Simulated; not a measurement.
Read the following structure.

```
CELL_PARAMETERS angstrom
2.99207 0.00000 0.00000
-1.49603 2.59121 0.00000
0.00000 0.00000 5.17991
ATOMIC_POSITIONS crystal
Ag 0.00000 0.00000 0.00000
Rh 0.66667 0.33333 0.50000
```

Characterise the structure given above.

The formula is AgRh. Space group: P-6m2 (No. 187). Lattice: primitive hexagonal. Counting shared atoms by their share gives 1 Ag, 1 Rh, or 2 atoms. The Ag atoms are each bonded to six Ag and six Rh in an anticuboctahedral arrangement (2.99 Å to Ag, 3.11 Å to Rh). About every Rh there are six Ag and six Rh in an anticuboctahedral arrangement (3.11 Å to Ag, 2.99 Å to Rh). The bonds build a three-dimensional framework.

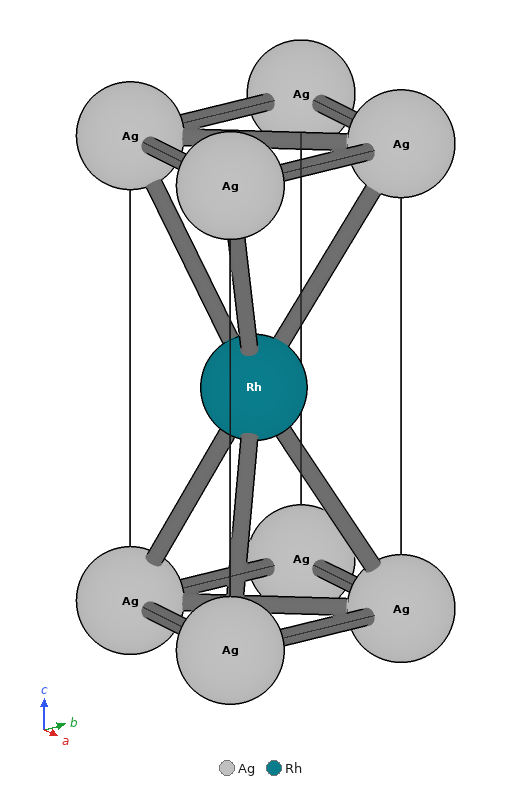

Structure drawing (ball-and-stick), viewed slightly off an axis. The outline marks the conventional unit cell.

The cell started as a structure listed in the Materials Project. The cell was then strained or its atoms displaced on purpose. It was run through an electronic-structure code as a DFT input.

At this level of theory the cell isn't at rest (stretched, at -19 GPa), so its distances can differ from those at equilibrium, the more so the softer the solid.

Timing: the run behind this (2 atoms in its input) took 74 s on one thread of Arm Neoverse V2, with a peak memory of 0.57 GiB. Command: `dft run input.yaml --threads 1 --pin off --max-ram 3072MiB --backend cpu --events-out ev --progress --plain --runs-dir out`. The host was shared, and the program was a development build.
